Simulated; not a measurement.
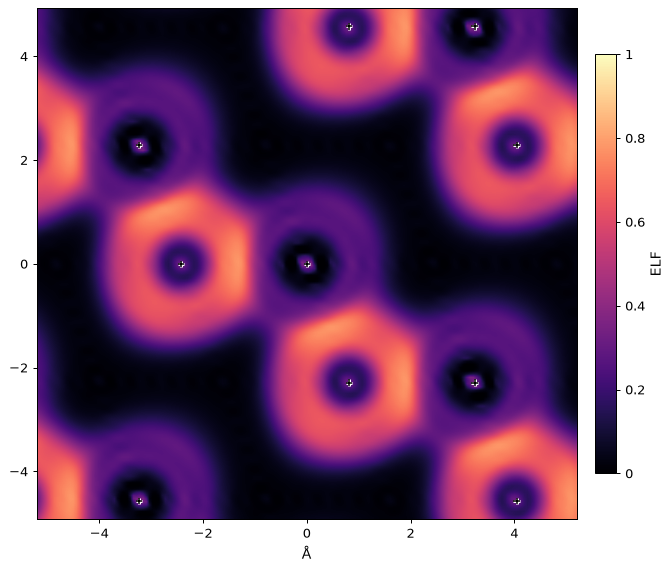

The ELF on a plane through atoms (crosses mark nuclei in the plane).

These are results of an electronic-structure code, DFT LDA, scalar-relativistic, plane waves, PAW, not measurements.

Candidates:
A. MgO, a = 4.25 Å, b = 4.25 Å, c = 4.25 Å, α = 90.00°, β = 90.00°, γ = 90.00°. Space group Fm-3m; computed pressure about −10 GPa in this cell.
B. GaAs, a = 9.71 Å, b = 9.71 Å, c = 9.71 Å, α = 109.47°, β = 109.47°, γ = 109.47°. Space group F-43m; a cell that goes back to a database of computed crystals (as listed there, or changed since), not necessarily the ambient phase.

Which candidate gave the map?

Answer. Candidate B: GaAs on the (100) plane of the calculation cell, which holds Ga and As. Ga–As (2.43 Å): the ELF peaks at about 0.80 between the atoms, as expected for a shared electron pair.

Of two timed runs behind this (LDA single point; inputs of 2 to 32 atoms), the shorter took 9.2 s of wall time and the longer 37 s, on 1 to 4 threads of Intel Xeon 6975P-C (Granite Rapids). The hosts were shared, so the times are rough. The program was a development build.
